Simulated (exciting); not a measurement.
# Energy of HfH2 along an even scaling of the cell

System: HfH2 (I4/mmm, 3 atoms in the cell).
Method: Kohn-Sham DFT of a periodic cell, PBEsol, all-electron LAPW+lo, shipped species files, no spin polarisation (exciting sodium).

The 7 runs differ only in the geometry, by an even scaling of the cell at fixed fractional positions. The structure derives from an entry of the Crystallography Open Database.

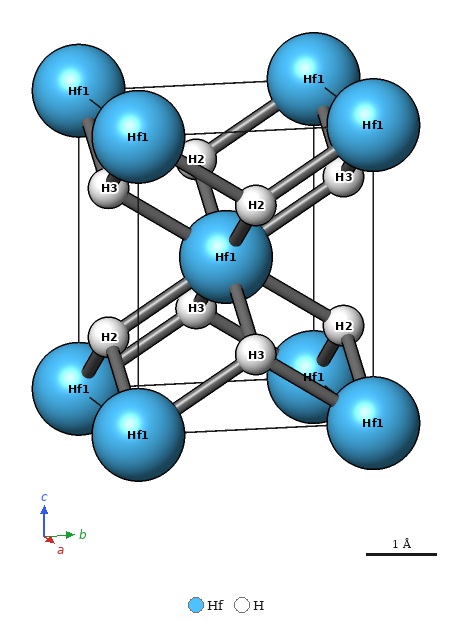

Figure 1. The structure of run 4 (ball-and-stick view of the cell 2 times as large as that of the calculation, set on its symmetry axes, seen slightly off an axis; atoms are numbered from 1 in the order of the input).

### Input of run 4
```
<input>
  <title>HfH2</title>
  <structure speciespath="./" tshift="false">
    <crystal scale="1">
      <basevect>-3.286233730724 3.286233730724 4.120547814746</basevect>
      <basevect>3.286233730724 -3.286233730724 4.120547814746</basevect>
      <basevect>3.286233730724 3.286233730724 -4.120547814746</basevect>
    </crystal>
    <species speciesfile="Hf.xml" rmt="2.3">
      <atom coord="0.000000000000 0.000000000000 0.000000000000"/>
    </species>
    <species speciesfile="H.xml" rmt="1.1">
      <atom coord="0.250000000000 0.750000000000 0.500000000000"/>
      <atom coord="0.750000000000 0.250000000000 0.500000000000"/>
    </species>
  </structure>
  <groundstate do="fromscratch" ngridk="11 11 11" rgkmax="5" gmaxvr="14" lmaxapw="10" lmaxmat="10" lmaxvr="8" xctype="GGA_PBE_SOL" stype="Fermi Dirac" swidth="0.00183747" nempty="16" ValenceRelativity="zora" epsengy="1e-05" epspot="1e-05" maxscl="60" tforce="true" outputlevel="normal"/>
</input>
```

Command:
```bash
OMP_NUM_THREADS=1 exciting_smp
```

Lattice vectors (Å) and fractional positions of run 4:
```
  -1.739000    1.739000    2.180500
   1.739000   -1.739000    2.180500
   1.739000    1.739000   -2.180500
Hf  0.000000  0.000000  0.000000
H   0.250000  0.750000  0.500000
H   0.750000  0.250000  0.500000
```

Run 5 has the same physical settings and fractional positions; its lattice vectors (Å) are:
```
  -1.750517    1.750517    2.194941
   1.750517   -1.750517    2.194941
   1.750517    1.750517   -2.194941
```

### Results, with one run withheld

| run | volume per atom (Å³) | free energy per atom, from the lowest run given (meV) |
| --- | --- | --- |
| 1 | 8.265 | 5.45 |
| 2 | 8.440 | 0.87 |
| 3 | 8.616 | 0.00 |
| 4 | 8.792 | 2.50 |
| 5 | 8.968 | ? |
| 6 | 9.144 | 16.33 |
| 7 | 9.320 | 27.08 |

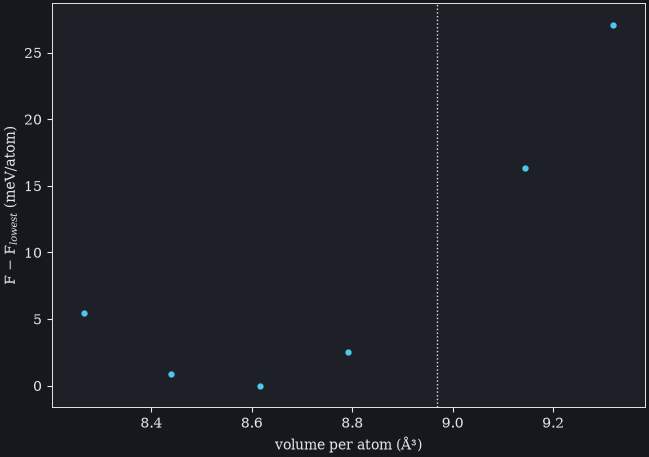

Figure 2. Free energy per atom of the runs given; the dotted line marks run 5.

Estimate the energy of run 5 from the others.

A cubic polynomial in V^(−2/3) (the Birch–Murnaghan form), fitted to the 6 runs given, misses them by under 0.01 meV per atom. With x = V^(−2/3) − 0.23551 Å⁻², it reads F = 1.6082 − 1055.8 x + 1.6173e+05 x² + 32682 x³ (meV per atom). At run 5 it gives 8.05 meV per atom, and the run itself gives 8.01. The fit has its minimum at 8.571 Å³ per atom, where V d²F/dV² gives 154 GPa. Cell shape and fractional positions are held, so this is the stiffness under even scaling; the relaxed bulk modulus wasn't computed.

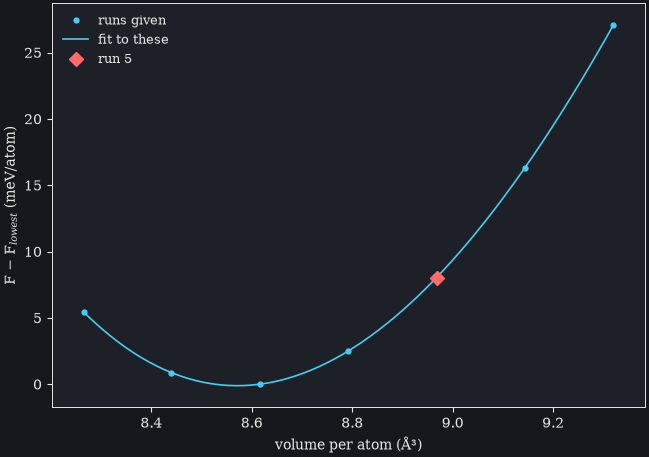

Figure 3. The fit and the withheld run.

### Some lines of the output (run 5)
```
[...]
 Absolute change in total energy   (target) :  0.914830E-04  ( 0.100000E-04)
 Total energy                               :    -15094.49973716
 Fermi energy                               :         0.38128752
 DOS at Fermi energy (states/Ha/cell)       :        16.05291714
 Absolute change in total energy   (target) :  0.114339E-04  ( 0.100000E-04)
 Total energy                               :    -15094.49974021
 DOS at Fermi energy (states/Ha/cell)       :        16.05291905
 Absolute change in total energy   (target) :  0.305004E-05  ( 0.100000E-04)
 Total energy                               :    -15094.49973948
 Fermi energy                               :         0.38128751
 DOS at Fermi energy (states/Ha/cell)       :        16.05291705
 Absolute change in total energy   (target) :  0.734448E-06  ( 0.100000E-04)
 Total energy                               :    -15094.49974112
 DOS at Fermi energy (states/Ha/cell)       :        16.05291742
```

Notes: Spin–orbit coupling is left out, which matters for Hf.

Wall times with 3 atoms in the input: PBEsol equation of state (6 runs), 10 to 12 min each; PBEsol single point, 13 min. They ran on one thread of Intel Xeon at 2.5 GHz (Skylake/Cascade Lake). This isn't a like-for-like benchmark. The hosts were shared with other jobs.
